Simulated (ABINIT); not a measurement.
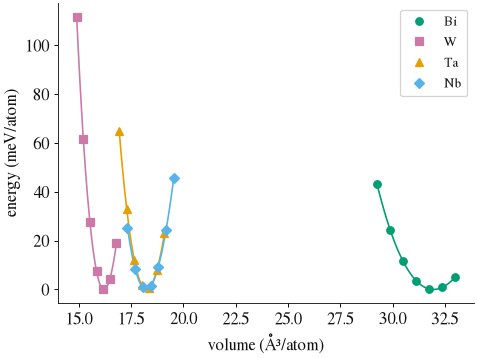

The picture above shows the energy against volume, with one curve for each element, for Bi, Nb, Ta and W (all in space group Im-3m (No. 229)).

Method: plane-wave DFT, no spin polarisation; energies at scaled volumes of the given cell, shape and fractions fixed, counted from the fit's minimum, third-order Birch-Murnaghan fit (ABINIT 10.8.3). Level: BP86.

occupations Fermi–Dirac; smearing width 0.05 eV; potentials JTH PAW PBE v2.0.

Settings that differ: Bi: wave cutoff 599 eV, k mesh 9×9×9; W: wave cutoff 408 eV, k mesh 12×12×12; Ta: wave cutoff 408 eV, k mesh 11×11×11; Nb: wave cutoff 408 eV, k mesh 11×11×11.

**Order the curves by fitted bulk modulus, smallest first.**

Bi 51.3, Nb 171.0, Ta 197.1, W 295.7 GPa.

Note: pressures at fixed basis lie under the slope of the energies; spin-orbit coupling left out, heavy elements (Bi); the cutoff is too low for a sound stress, which is left out (W, Ta, Nb).

The computed values:

Bi:
```csv
volume (Å³/atom),energy (meV/atom)
29.25,43.17
29.87,24.53
30.49,11.52
31.12,3.60
31.74,0.21
32.36,0.87
32.98,5.09
```

W:
```csv
volume (Å³/atom),energy (meV/atom)
14.90,112
15.21,62
15.53,28
15.85,7
16.16,0
16.48,4
16.80,19
```

Ta:
```csv
volume (Å³/atom),energy (meV/atom)
16.93,64.94
17.29,32.96
17.65,11.95
18.01,1.82
18.37,0.69
18.73,7.87
19.09,22.99
```

Nb:
```csv
volume (Å³/atom),energy (meV/atom)
17.32,25.39
17.69,8.45
18.06,0.83
18.43,1.25
18.80,9.31
19.17,24.34
19.53,45.55
```

Time and hardware: 4 timed runs behind this (BP86 equation of state) needed 39 to 84 s of wall time each, on one thread of Arm Neoverse V1. Launch command: `abinit run.abi > log 2>&1`. The hosts were shared with other jobs, which can slow a run.
